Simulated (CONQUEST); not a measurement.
**Run report: NaCl, molecular dynamics (part 1 of 2)**

The run: molecular dynamics of NaCl (Fm-3m, 4 atoms in the cell). Method and program: Kohn-Sham DFT of a periodic cell, PBE, PseudoDojo NC PBEsol, no spin polarisation (CONQUEST 1.3).

The structure derives from a Materials Project entry.

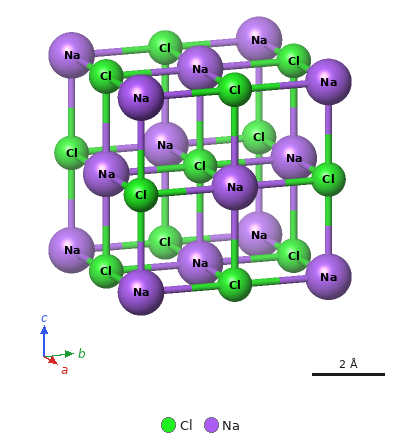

**Figure 1.** The input geometry (ball-and-stick view of the cell 2 times as large as that of the calculation, set on its symmetry axes, seen slightly off an axis). Near neighbours in the crystal (not all of them lie inside the picture): Cl has 6 Na at 2.79 Å; Na has 6 Cl at 2.79 Å.

Input file:
```
IO.Title NaCl
IO.Coordinates coords.dat
IO.FractionalAtomicCoords F
IO.Iprint 2
IO.Iprint_init 1
General.NumberOfSpecies 2
General.PseudopotentialType hamann
General.DistanceUnits A
General.FunctionalType 101
General.DifferentFunctional T
AtomMove.TypeOfRun md
Grid.GridCutoff 80
DM.SolutionMethod diagon
Diag.MPMesh T
Diag.GammaCentred T
Diag.MPMeshX 4
Diag.MPMeshY 4
Diag.MPMeshZ 3
Diag.kT 0.00183747
minE.SCTolerance 1e-5
SC.MaxIters 100
IO.AtomChargeOutput T
AtomMove.NumSteps 20
AtomMove.WriteExtXYZ T
AtomMove.OutputFreq 1
AtomMove.WriteXSF F
AtomMove.IonTemperature 1000
AtomMove.Timestep 2
MD.Ensemble nve
General.RNGSeed 295
%block ChemicalSpeciesLabel
1 35.450 Cl
2 22.990 Na
%endblock
```

Machine: 1 thread of Intel Xeon (Sapphire Rapids), 16 GiB of memory available, shared host.

Run as:
```bash
Conquest
```

What the program printed:
```
Simulation cell dimensions:     3.9514 A  x     3.9514 A  x     5.5881 A

      Atomic coordinates (A )
         Atom         X         Y         Z  Species
            1    0.0000    0.0000    5.2800        1
            2    3.7335    3.7335    0.0000        1
            3    0.0000    0.0000    0.0000        2
            4    3.7335    3.7335    5.2800        2

         Monkhorst-Pack mesh:   4 x   4 x   3 gamma-centred
        This calculation includes non-local pseudopotentials,
         with a maximum core radius of     10.45701571

    Job title: NaCl
    Job to be run: NVE MD run for    20 steps
      Initial ion temperature:  1000.000K

    Ground state search:
      Support functions represented with PAO basis
      1:1 PAO to SF mapping
      Non-spin-polarised electrons
      Solving for the K matrix using diagonalisation
      Using Fermi-Dirac smearing

    Integration grid size:     32 x   32 x   48

    Integration grid spacing:  0.123 A  x 0.123 A  x 0.116 A

    Number of species:  2
    --------------------------------------------------------
    |   #  mass (au)  Charge (e)  SF Rad (A )  NSF  Label  |
    --------------------------------------------------------
    |   1     35.450       7.000        3.087    9  Cl     |
    |   2     22.990       9.000        5.680    8  Na     |
    --------------------------------------------------------
          SCF tolerance:                 0.00001000
          SCF iterations:               100

    The functional used will be GGA PBE96

           radial cut-off to be used is taken to be max PAO cut-off radius for this species:    5.590663

           greatest ang. mom. for making density from PAOs:  2

           radial cut-off to be used is taken to be max PAO cut-off radius for this species:   10.457016

           greatest ang. mom. for making density from PAOs:  1
    Minimum blocs/proc is      768. Maximum blocs/proc is      768
    set_atom_dens: In set_atomic_density, electrons :      32.000000000000
 matrix_size & matrix_size_padH =           34          34

    Screened ion int: energy:     -99.209672265135 Ha

    md_run: starting MD run with     20 steps
    init_md: MD ensemble is nve
    init_vel: initial kinetic energy is    1000.000 K
    init_thermo: starting
    init_thermo: Thermostat type: none
    init_thermo: Extended system: F
    init_baro:Barostat type:   none
    init_baro:Extended system: F
      PulayMixSC: Starting Pulay mixing, A_up =  0.500 A_dn =  0.500
      PulayMixSC: Spin non-polarised calculation.
          Harris-Foulkes Energy            :      -124.571872839927607 Ha
      PulayMixSC: Pulay iteration     1 residual:              0.20042E-02
          Harris-Foulkes Energy            :      -124.557286550082267 Ha
      PulayMixSC: Pulay iteration     2 residual:              0.48501E-03
          Harris-Foulkes Energy            :      -124.556921885026171 Ha
      PulayMixSC: Pulay iteration     3 residual:              0.17705E-03
          Harris-Foulkes Energy            :      -124.556936905460105 Ha
      PulayMixSC: Pulay iteration     4 residual:              0.23119E-04
          Harris-Foulkes Energy            :      -124.556936953348043 Ha
      PulayMixSC: Pulay iteration     5 residual:              0.37523E-05
      PulayMixSC: Reached SCF tolerance of  0.37523E-05 after      5 iterations
      | Number of electrons      =        31.999985
      |* Harris-Foulkes energy   =      -124.556936953348043 Ha
      |* DFT total energy        =      -124.556936873188022 Ha

      force: Maximum force :        0.00000000(Ha/A ) on atom         3 in z direction
      force: Force Residual:        0.00000000 Ha/A
      force: Total stress:         -0.87498345    -0.87498345    -1.02151693 GPa
      force: Average pressure:      0.92382794 GPa

      get_E_and_F: Change in energy during last step of electronic optimisation: -0.47888E-07

    MD step:      0 KE:         0.01900059 Ha IntEnergy:        -124.55693695 Ha TotalEnergy:        -124.53793636 Ha
    Ionic temperature       :   1000.00000000 K
    write_md_data: starting

    md_run: iteration     1
    integrate_pt: first call
    update_pos_and_box: starting

    Screened ion int: energy:     -99.209335357133 Ha

      PulayMixSC: Starting Pulay mixing, A_up =  0.500 A_dn =  0.500
      PulayMixSC: Spin non-polarised calculation.
          Harris-Foulkes Energy            :      -124.558286307466659 Ha
      PulayMixSC: Pulay iteration     1 residual:              0.32454E-04
          Harris-Foulkes Energy            :      -124.558282351727541 Ha
      PulayMixSC: Pulay iteration     2 residual:              0.13195E-04
          Harris-Foulkes Energy            :      -124.558282126399888 Ha
      PulayMixSC: Pulay iteration     3 residual:              0.50075E-05
      PulayMixSC: Reached SCF tolerance of  0.50075E-05 after      3 iterations
      | Number of electrons      =        31.999990
      |* Harris-Foulkes energy   =      -124.558282126399888 Ha
      |* DFT total energy        =      -124.558282105626375 Ha

      force: Maximum force :        0.06098684(Ha/A ) on atom         3 in z direction
      force: Force Residual:        0.05631143 Ha/A
      force: Total stress:         -1.08715091    -1.05327073    -1.23743989 GPa
      force: Average pressure:      1.12595384 GPa

      get_E_and_F: Change in energy during last step of electronic optimisation:  0.22533E-06
    integrate_pt: second call

    MD step:      1 KE:         0.02018791 Ha IntEnergy:        -124.55828213 Ha TotalEnergy:        -124.53809421 Ha
    Ionic temperature       :   1062.48865044 K
    Maximum force:               0.06098684 Ha/A
    Force Residual:              0.05631143 Ha/A
    Energy change:              -0.00134517 Ha
    Conserved quantity H'   :   -124.53809421 Ha
    Components of conserved quantity
    Kinetic energy          :      0.02018791 Ha
    Potential energy        :   -124.55828213 Ha

      Simulation cell dimensions:     3.9514 A  x     3.9514 A  x     5.5881 A

      Atomic coordinates (A )
         Atom         X         Y         Z  Species
            1    7.4434    7.4579    5.2837        1
            2    3.7761    3.7541   10.5497        1
            3    7.4484    7.4494    0.0244        2
            4    3.7231    3.7337    5.2658        2
    get_T_and_KE: KE:     0.020175 Ha
    get_T_and_KE: T:   1061.832491 K
    get_P_and_stress:  P:     1.798039 GPa
    get_P_and_stress: PV:     0.000000 Ha
    write_md_data: starting

    md_run: iteration     2
    integrate_pt: first call
    update_pos_and_box: starting

    Screened ion int: energy:     -99.208177912020 Ha

      PulayMixSC: Starting Pulay mixing, A_up =  0.500 A_dn =  0.500
      PulayMixSC: Spin non-polarised calculation.
          Harris-Foulkes Energy            :      -124.561151952557722 Ha
      PulayMixSC: Pulay iteration     1 residual:              0.35456E-04
          Harris-Foulkes Energy            :      -124.561147014397378 Ha
      PulayMixSC: Pulay iteration     2 residual:              0.14624E-04
          Harris-Foulkes Energy            :      -124.561146721756174 Ha
[... 45 further cycles ...]
      PulayMixSC: Pulay iteration     3 residual:              0.47413E-05
      PulayMixSC: Reached SCF tolerance of  0.47413E-05 after      3 iterations
      | Number of electrons      =        31.999986
      |* Harris-Foulkes energy   =      -124.550104982115201 Ha
      |* DFT total energy        =      -124.550104948908952 Ha

      force: Maximum force :        0.05799892(Ha/A ) on atom         3 in y direction
      force: Force Residual:        0.04303156 Ha/A
      force: Total stress:         -3.11421903    -4.33635714    -3.00726508 GPa
      force: Average pressure:      3.48594708 GPa

      get_E_and_F: Change in energy during last step of electronic optimisation:  0.24450E-06
    integrate_pt: second call

    MD step:     17 KE:         0.01041801 Ha IntEnergy:        -124.55010498 Ha TotalEnergy:        -124.53968698 Ha
    Ionic temperature       :    548.29899770 K
    Maximum force:               0.05799892 Ha/A
    Force Residual:              0.04303156 Ha/A
    Energy change:               0.00023434 Ha
    Conserved quantity H'   :   -124.53968698 Ha
    Components of conserved quantity
    Kinetic energy          :      0.01041801 Ha
    Potential energy        :   -124.55010498 Ha

      Simulation cell dimensions:     3.9514 A  x     3.9514 A  x     5.5881 A

      Atomic coordinates (A )
         Atom         X         Y         Z  Species
            1    7.1078    7.3147    5.3715        1
            2    4.3119    3.9479   10.4184        1
            3    7.3817    7.2767    0.4742        2
            4    3.4995    3.8486    4.8756        2
    get_T_and_KE: KE:     0.010405 Ha
    get_T_and_KE: T:    547.632777 K
    get_P_and_stress:  P:     3.832570 GPa
    get_P_and_stress: PV:     0.000000 Ha
    write_md_data: starting

    md_run: iteration    18
    integrate_pt: first call
    update_pos_and_box: starting

    Screened ion int: energy:     -99.154578975289 Ha

      PulayMixSC: Starting Pulay mixing, A_up =  0.500 A_dn =  0.500
      PulayMixSC: Spin non-polarised calculation.
          Harris-Foulkes Energy            :      -124.549796925362728 Ha
      PulayMixSC: Pulay iteration     1 residual:              0.30256E-04
          Harris-Foulkes Energy            :      -124.549793451271299 Ha
      PulayMixSC: Pulay iteration     2 residual:              0.12709E-04
          Harris-Foulkes Energy            :      -124.549793227863105 Ha
      PulayMixSC: Pulay iteration     3 residual:              0.47707E-05
      PulayMixSC: Reached SCF tolerance of  0.47707E-05 after      3 iterations
      | Number of electrons      =        31.999987
      |* Harris-Foulkes energy   =      -124.549793227863105 Ha
      |* DFT total energy        =      -124.549793196070084 Ha

      force: Maximum force :        0.06385565(Ha/A ) on atom         3 in y direction
      force: Force Residual:        0.04696015 Ha/A
      force: Total stress:         -2.77380137    -4.33697232    -3.05532949 GPa
      force: Average pressure:      3.38870106 GPa

      get_E_and_F: Change in energy during last step of electronic optimisation:  0.22341E-06
    integrate_pt: second call

    MD step:     18 KE:         0.01010241 Ha IntEnergy:        -124.54979323 Ha TotalEnergy:        -124.53969081 Ha
    Ionic temperature       :    531.68942652 K
    Maximum force:               0.06385565 Ha/A
    Force Residual:              0.04696015 Ha/A
    Energy change:               0.00031175 Ha
    Conserved quantity H'   :   -124.53969081 Ha
    Components of conserved quantity
    Kinetic energy          :      0.01010241 Ha
    Potential energy        :   -124.54979323 Ha

      Simulation cell dimensions:     3.9514 A  x     3.9514 A  x     5.5881 A

      Atomic coordinates (A )
         Atom         X         Y         Z  Species
            1    7.0837    7.3029    5.3797        1
            2    4.3208    3.9402   10.4112        1
            3    7.4101    7.2936    0.4898        2
            4    3.4930    3.8632    4.8602        2
    get_T_and_KE: KE:     0.010086 Ha
    get_T_and_KE: T:    530.819673 K
    get_P_and_stress:  P:     3.724682 GPa
    get_P_and_stress: PV:     0.000000 Ha
    write_md_data: starting

    md_run: iteration    19
    integrate_pt: first call
    update_pos_and_box: starting

    Screened ion int: energy:     -99.156741948134 Ha

      PulayMixSC: Starting Pulay mixing, A_up =  0.500 A_dn =  0.500
      PulayMixSC: Spin non-polarised calculation.
          Harris-Foulkes Energy            :      -124.549775049520392 Ha
      PulayMixSC: Pulay iteration     1 residual:              0.29759E-04
          Harris-Foulkes Energy            :      -124.549771773217927 Ha
      PulayMixSC: Pulay iteration     2 residual:              0.12558E-04
          Harris-Foulkes Energy            :      -124.549771565710145 Ha
      PulayMixSC: Pulay iteration     3 residual:              0.47805E-05
      PulayMixSC: Reached SCF tolerance of  0.47805E-05 after      3 iterations
      | Number of electrons      =        31.999988
      |* Harris-Foulkes energy   =      -124.549771565710145 Ha
      |* DFT total energy        =      -124.549771535407416 Ha

      force: Maximum force :        0.05268134(Ha/A ) on atom         3 in y direction
      force: Force Residual:        0.04654832 Ha/A
      force: Total stress:         -2.43194572    -4.32616990    -3.11994003 GPa
      force: Average pressure:      3.29268522 GPa

      get_E_and_F: Change in energy during last step of electronic optimisation:  0.20751E-06
    integrate_pt: second call

    MD step:     19 KE:         0.01003024 Ha IntEnergy:        -124.54977157 Ha TotalEnergy:        -124.53974133 Ha
    Ionic temperature       :    527.89068835 K
    Maximum force:               0.05268134 Ha/A
    Force Residual:              0.04654832 Ha/A
    Energy change:               0.00002166 Ha
    Conserved quantity H'   :   -124.53974133 Ha
    Components of conserved quantity
    Kinetic energy          :      0.01003024 Ha
    Potential energy        :   -124.54977157 Ha

      Simulation cell dimensions:     3.9514 A  x     3.9514 A  x     5.5881 A

      Atomic coordinates (A )
         Atom         X         Y         Z  Species
            1    7.0610    7.2915    5.3875        1
            2    4.3283    3.9306   10.4032        1
            3    7.4382    7.3155    0.5049        2
            4    3.4863    3.8745    4.8467        2
    get_T_and_KE: KE:     0.010018 Ha
    get_T_and_KE: T:    527.245075 K
    get_P_and_stress:  P:     3.626404 GPa
    get_P_and_stress: PV:     0.000000 Ha
    write_md_data: starting

    md_run: iteration    20
    integrate_pt: first call
    update_pos_and_box: starting

    Screened ion int: energy:     -99.159512903235 Ha

      PulayMixSC: Starting Pulay mixing, A_up =  0.500 A_dn =  0.500
      PulayMixSC: Spin non-polarised calculation.
          Harris-Foulkes Energy            :      -124.550024541684238 Ha
      PulayMixSC: Pulay iteration     1 residual:              0.29078E-04
          Harris-Foulkes Energy            :      -124.550021484146896 Ha
      PulayMixSC: Pulay iteration     2 residual:              0.12402E-04
          Harris-Foulkes Energy            :      -124.550021290253113 Ha
      PulayMixSC: Pulay iteration     3 residual:              0.47689E-05
      PulayMixSC: Reached SCF tolerance of  0.47689E-05 after      3 iterations
      | Number of electrons      =        31.999990
      |* Harris-Foulkes energy   =      -124.550021290253113 Ha
      |* DFT total energy        =      -124.550021261406272 Ha

      force: Maximum force :        0.06149344(Ha/A ) on atom         4 in y direction
      force: Force Residual:        0.04488616 Ha/A
      force: Total stress:         -2.21974005    -4.25048033    -3.21236776 GPa
      force: Average pressure:      3.22752938 GPa

      get_E_and_F: Change in energy during last step of electronic optimisation:  0.19389E-06
    integrate_pt: second call

    MD step:     20 KE:         0.01023305 Ha IntEnergy:        -124.55002129 Ha TotalEnergy:        -124.53978824 Ha
    Ionic temperature       :    538.56483182 K
    Maximum force:               0.06149344 Ha/A
    Force Residual:              0.04488616 Ha/A
    Energy change:              -0.00024972 Ha
    Conserved quantity H'   :   -124.53978824 Ha
    Components of conserved quantity
    Kinetic energy          :      0.01023305 Ha
    Potential energy        :   -124.55002129 Ha

      Simulation cell dimensions:     3.9514 A  x     3.9514 A  x     5.5881 A

      Atomic coordinates (A )
         Atom         X         Y         Z  Species
            1    7.0399    7.2808    5.3951        1
            2    4.3345    3.9195   10.3948        1
            3    7.4671    7.3419    0.5195        2
            4    3.4788    3.8814    4.8346        2
    get_T_and_KE: KE:     0.010225 Ha
    get_T_and_KE: T:    538.138253 K
    get_P_and_stress:  P:     3.568143 GPa
    get_P_and_stress: PV:     0.000000 Ha
    write_md_data: starting

    BIBLIOGRAPHY: Please consider citing the following references in the conquest.bib file

    CONQUEST:         Bowler2002pt, Miyazaki2004, Nakata2020
    Basis:            Bowler2019
    DM:               Bowler:2006xr
    Pseudopotentials: Hamann2013, Bowler2019
    MD:               Arita2014,
    XC functional:    Perdew1996

    Warnings written to file Conquest_warnings; please check
```

File coords.dat:
```
    3.9514020970     0.0000000000     0.0000000000
    0.0000000000     3.9514020970     0.0000000000
    0.0000000000     0.0000000000     5.5881264350
4
  0.0000000000   0.0000000000   2.7940632175 1 T T T
  1.9757010485   1.9757010485   0.0000000000 1 T T T
  0.0000000000   0.0000000000   0.0000000000 2 T T T
  1.9757010485   1.9757010485   2.7940632175 2 T T T
```
